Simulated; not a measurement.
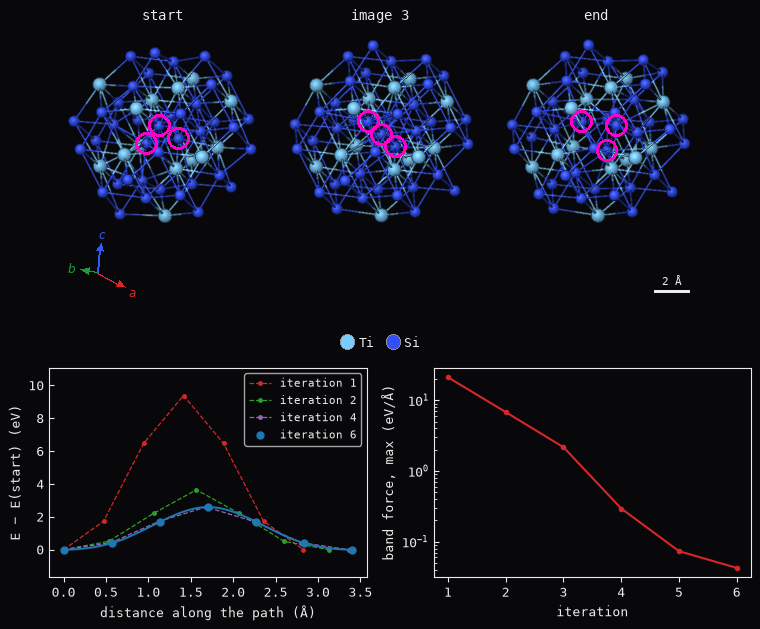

A nudged-elastic-band calculation for a defect cell of composition Ti8Si17 (25 atoms in the cell). Images are numbered from 0 (start) to 6 (end). The plot follows the band through its iterations. A ball-and-stick model of the atoms within 5.4 Å of the middle of the path, seen from a free direction. The atoms that move most are ringed. Bonds to atoms that aren't drawn are left out.

Theory: DFT PBE, scalar-relativistic, plane waves, PAW. Set-up: plane-wave cutoff 420 eV; k-point mesh 4 × 4 × 4; Gaussian smearing 0.1 eV; 5 movable images; climbing image.

**Did the band converge, and can the barrier be trusted?**

The run is converged, with reservations. The band converged in 6 iterations. The largest component of the band force went from 21 to 0.043 eV/Å. The climbing image converged on the top of the path. Its curvatures weren't checked. The first iteration put the highest image at 9.39 eV. The two ends have the same energy, and the highest point, image 3, lies 2.60 eV above the start.

Limits of the set-up: the periodic images lie only 7.7 Å apart, so the values are limited by the cell's size.

The run took 17 min on 4 threads of Intel(R) Xeon(R) Platinum 8488C (Sapphire Rapids) (shared host), peak memory 4.9 GiB.
